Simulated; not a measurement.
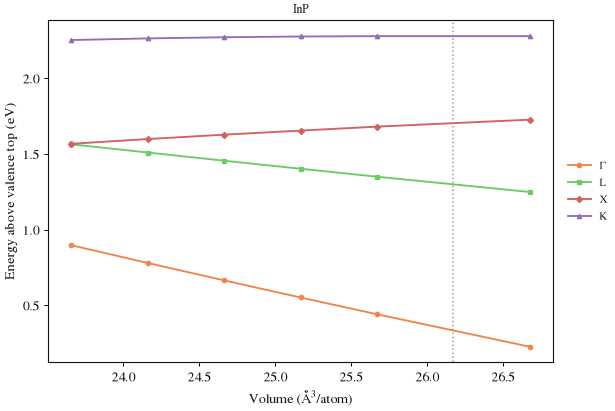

Lowest conduction level at each named k point, counted from the valence-band top at Γ. One run is left out (dotted line).

System: zincblende InP, space group F-43m (No. 216), 2 atoms in the primitive cell. The cell is scaled uniformly. Level of theory: rPW86-PBE+rVV10, built-in PAW, no spin polarisation, no spin-orbit coupling, 8×8×8 k mesh, 420 eV cutoff, Fermi-Dirac smearing of 0.05 eV.

```
       volume  Γ (eV)  L (eV)  X (eV)  K (eV)  pressure (GPa)
23.66 Å³/atom    0.90    1.56    1.57    2.25             9.5
24.16 Å³/atom    0.78    1.51    1.60    2.26             7.5
24.66 Å³/atom    0.66    1.46    1.63    2.27             5.7
25.17 Å³/atom    0.55    1.40    1.65    2.28             4.1
25.67 Å³/atom    0.44    1.35    1.68    2.28             2.6
26.68 Å³/atom    0.23    1.25    1.73    2.28             0.1
```

Q: What does the missing run, at 26.17 Å³/atom, give?

A: Fits through the other points against the logarithm of the volume give 0.33 eV at Γ, 1.30 eV at L, 1.70 eV at X and 2.28 eV at K (straight lines). The run itself gives 0.33, 1.30, 1.70 and 2.28 eV, within 0.01 eV of the estimates.

Q: Which of these conduction levels is lowest, and does that change?

A: The lowest is the one at Γ, over the whole range, so among these points the gap stays direct.

Spin-orbit coupling is left out, which matters for In. The PAW data sets were made with another functional. LDA, GGA and most meta-GGA functionals understate gaps.

Timing: 7 timed runs behind this (inputs of 2 atoms) needed 1.6 to 1.9 s of wall time each (median 1.8 s), on 2 threads of AMD EPYC 7B13 (Zen 3). Launch command: `dft run input.yaml --threads 2 --pin off --max-ram 5120MiB --backend cpu --events-out ev --progress --plain --runs-dir out`. The hosts were shared, and the program was a development build.
